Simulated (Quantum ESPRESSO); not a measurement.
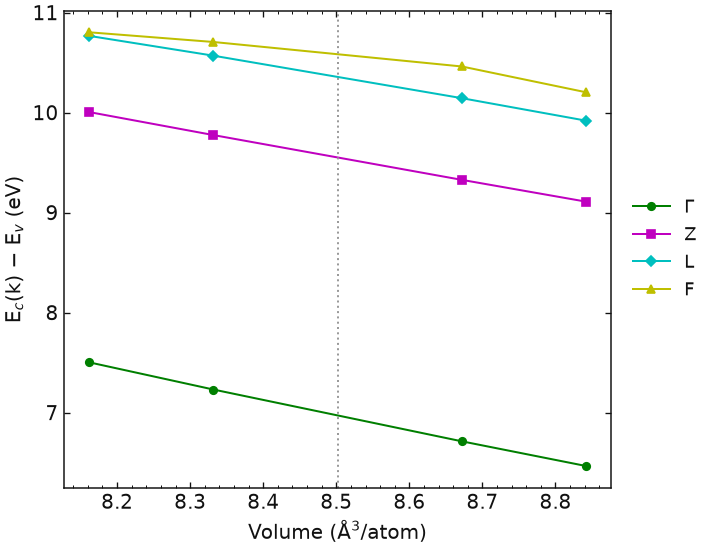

Lowest conduction level at each named k point, counted from the valence-band top at Γ. In reduced coordinates of the cell that was run, Z is (0.5, 0.5, 0.5), L is (0.5, 0, 0) and F is (0.5, 0.5, 0). One run is left out (dotted line).

System: corundum-type Al2O3, space group R-3c (No. 167), 10 atoms in the primitive cell. The cell is scaled at fixed shape and fractional positions. At 8.50 Å³/atom, a = 4.760 Å, c = 12.996 Å (hexagonal axes). Computed with Quantum ESPRESSO: r2SCAN, SG15 PBE 1.2, no spin polarisation, no spin-orbit coupling, 4×4×4 k mesh, 1197 eV cutoff.

```csv
volume,Γ (eV),Z (eV),L (eV),F (eV)
8.16 Å³/atom,7.50,10.00,10.77,10.80
8.33 Å³/atom,7.23,9.78,10.57,10.71
8.67 Å³/atom,6.71,9.33,10.14,10.46
8.84 Å³/atom,6.46,9.11,9.92,10.20
```

### Fill in the row for 8.50 Å³/atom.

Fits through the other points against the logarithm of the volume give 6.97 eV at Γ (a straight line), 9.55 eV at Z (a straight line), 10.34 eV at L (a straight line) and 10.61 eV at F (a parabola). The run itself gives 6.97, 9.55, 10.36 and 10.61 eV, within 0.02 eV of the estimates.

### Which of these conduction levels is lowest, and does that change?

The lowest is the one at Γ, over the whole range, so among these points the gap stays direct.

### What are the deformation potentials dE/d ln V?

Straight lines against ln V have slopes of −13.0 eV at Γ, −11.2 eV at Z, −10.6 eV at L and −7.2 eV at F. The points bend away from straight lines by up to 0.07 eV, so these are means over the range.

The potentials were made for another functional. LDA, GGA and most meta-GGA functionals understate gaps.

Run times: 5 timed runs behind this (r2SCAN single point; inputs of 10 atoms) took 7.2 to 8 min of wall time each (median 7.6 min), on 2 MPI ranks of Arm Neoverse V2. Launch command: `OMP_NUM_THREADS=1 mpirun -n 2 pw.x -nk 2 -in pw.in > pw.out`. The hosts were shared, so the times are rough. Quantum ESPRESSO was version 7.5.
